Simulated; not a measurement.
System: TiO, space group P-6m2 (No. 187), 2 atoms in the cell. The cell is scaled at fixed shape and fractional positions. At 13.14 Å³/atom, a = 3.051 Å, c = 3.259 Å (hexagonal axes). Method: HSE06, built-in PAW, no spin polarisation, no spin-orbit coupling, 6×6×6 k mesh, 420 eV cutoff, Fermi-Dirac smearing of 0.05 eV.

At 13.14 Å³/atom the lowest conduction levels at the points plotted lie 0.52 eV (A), 1.12 eV (K), 1.18 eV (Γ) and 1.98 eV (L) above the valence top at A.

Question: How does each level move from 12.11 Å³/atom to 13.65 Å³/atom?

Answer: A rises by 0.06 eV, K falls by 0.11 eV, Γ falls by 0.41 eV and L falls by 0.20 eV. Straight lines against ln V have slopes of +0.5 eV at A, −0.9 eV at K, −3.4 eV at Γ and −1.7 eV at L. The lowest is the one at A, over the whole range, so among these points the gap stays direct.

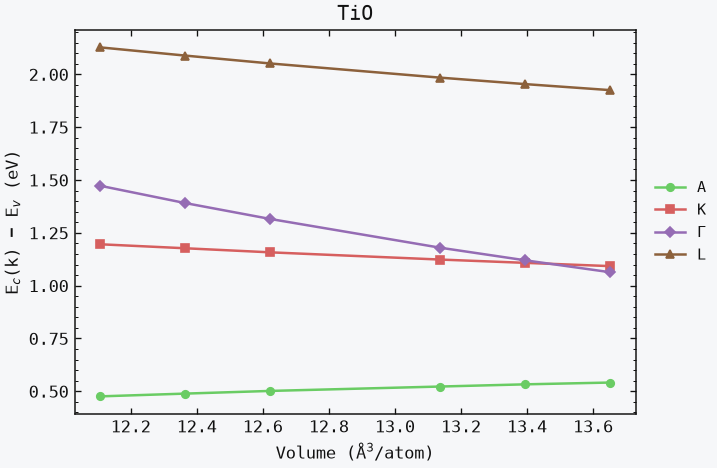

Lowest conduction level at each named k point, counted from the valence-band top at A.

| volume | A (eV) | K (eV) | Γ (eV) | L (eV) |
| --- | --- | --- | --- | --- |
| 12.11 Å³/atom | 0.48 | 1.20 | 1.47 | 2.13 |
| 12.36 Å³/atom | 0.49 | 1.18 | 1.39 | 2.09 |
| 12.62 Å³/atom | 0.50 | 1.16 | 1.32 | 2.05 |
| 13.14 Å³/atom | 0.52 | 1.12 | 1.18 | 1.98 |
| 13.39 Å³/atom | 0.53 | 1.11 | 1.12 | 1.95 |
| 13.65 Å³/atom | 0.54 | 1.09 | 1.06 | 1.93 |

The k mesh is thin for exact exchange. The PAW data sets were made with another functional.

Cost: 6 timed runs behind this (HSE06 single point; inputs of 2 atoms) took 18 to 30 s of wall time each (median 28 s), on one NVIDIA H100 GPU, with 2 threads of AMD EPYC 7R13 (Zen 3). The hosts were shared with other jobs. The program was a development build.
